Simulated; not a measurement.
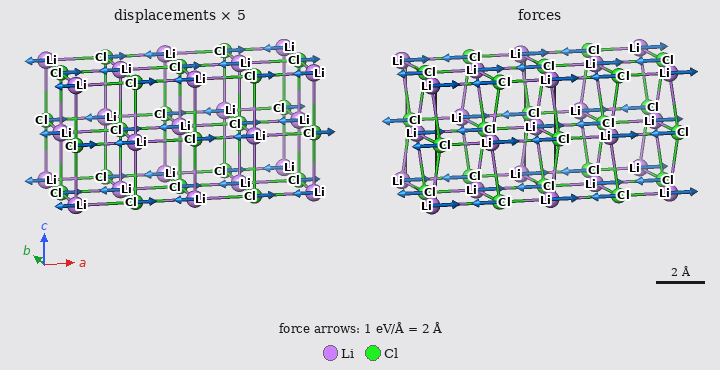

Left: a crystal of LiCl (set up in Fm-3m) in its unrelaxed database cell, with blue arrows for the displacements applied to it. Right: the displaced structure with the computed forces. A ball-and-stick model of the conventional cell (4 times the calculation's cell), repeated 2 × 1 × 1 with one cell outlined, seen slightly off an axis. Lengths and directions refer to the drawn axes.

Method: DFT PBE, scalar-relativistic, plane waves, PAW. (plane-wave cutoff 420 eV; k-point mesh 8 × 8 × 8; occupations gaussian; smearing width 0.02 eV; no spin polarisation)

Where do the forces point?

Answer. Atoms are displaced by 0.19 Å: Cl 0.19 Å along +a, Li 0.19 Å along −a. No relaxation follows. Near-neighbour distances before and after: Cl–Li 2.565 → 2.190 to 2.940 Å. The space group (tolerance 0.01 Å) goes from Fm-3m (No. 225) to I4mm (No. 107). It costs 40.3 meV per atom. The pressure goes from 0.4 to 2.3 GPa. The principal stresses (compression positive) are 6.8 GPa along a and 0.1 GPa across it. The largest forces, 0.62 eV/Å, act on Li and Cl; on the Li atom it points along +a. The forces point straight back along the displacements (cosine −1.00). The gap on the k-mesh: 6.33 eV before, 6.25 eV after.

Time and hardware: of two timed runs behind this (PBE single point; inputs of 2 atoms), the shorter took 0.9 s of wall time and the longer 1.3 s, on one thread (processor not recorded). Launch command: `dft run input.yaml --threads 1 --pin off --max-ram 1331MiB --backend cpu --events-out ev --progress --plain --runs-dir out`. The program was a development build.
